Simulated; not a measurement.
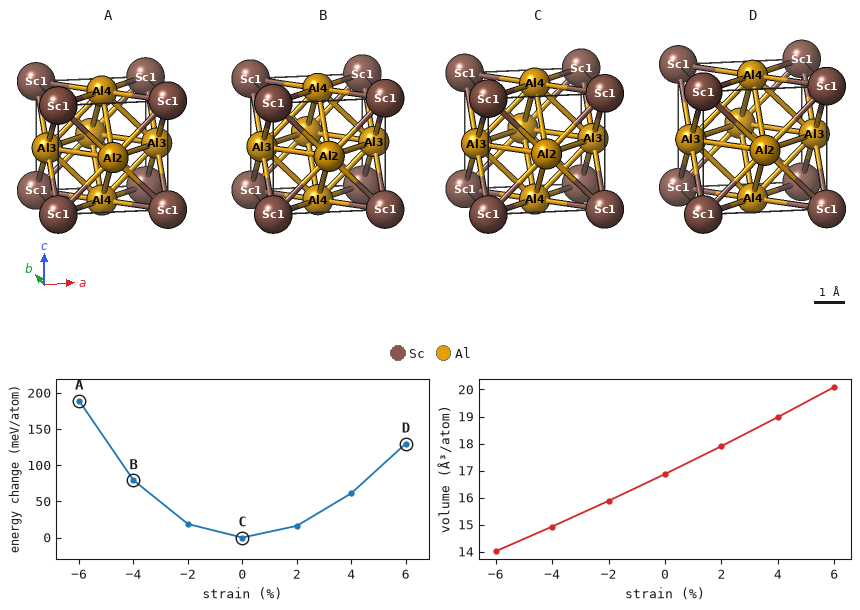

Members of a series of calculations on a crystal of ScAl$_{3}$ (set up in Pm-3m), marked on the first curve. The picture is a ball-and-stick view of the cell of the calculation, seen slightly off an axis.

Level of theory: DFT PBEsol, scalar-relativistic, plane waves, PAW. Set-up: plane-wave cutoff 420 eV; k-point mesh 14 × 14 × 14; occupations gaussian; smearing width 0.1 eV; no spin polarisation.

Describe the series.

Answer. Equal strain along all axes, cell held, atoms relaxed. A (strain −6.0 %): energy change 189 meV/atom, volume 14.01 Å³ per atom. B (strain −4.0 %): energy change 79.2 meV/atom, volume 14.93 Å³ per atom. C (strain 0.0 %): energy change 0.0 meV/atom, volume 16.87 Å³ per atom. D (strain 6.0 %): energy change 130 meV/atom, volume 20.09 Å³ per atom. The rest compares A with D. The volume changes by +43.4 %, with a = b = c 3.827 → 4.316 Å (+12.8 %). Among the bonded contacts that change: Al–Sc 2.706 → 3.052 Å, Al–Al 2.706 → 3.052 Å.

Timing: 7 of the runs behind this (PBEsol single point; inputs of 4 atoms) needed 4.9 to 8.7 s of wall time each (median 6.2 s), on one thread of AMD EPYC 7R43 (Zen 3) or Arm Neoverse V2. The hosts were shared, and the program was a development build.
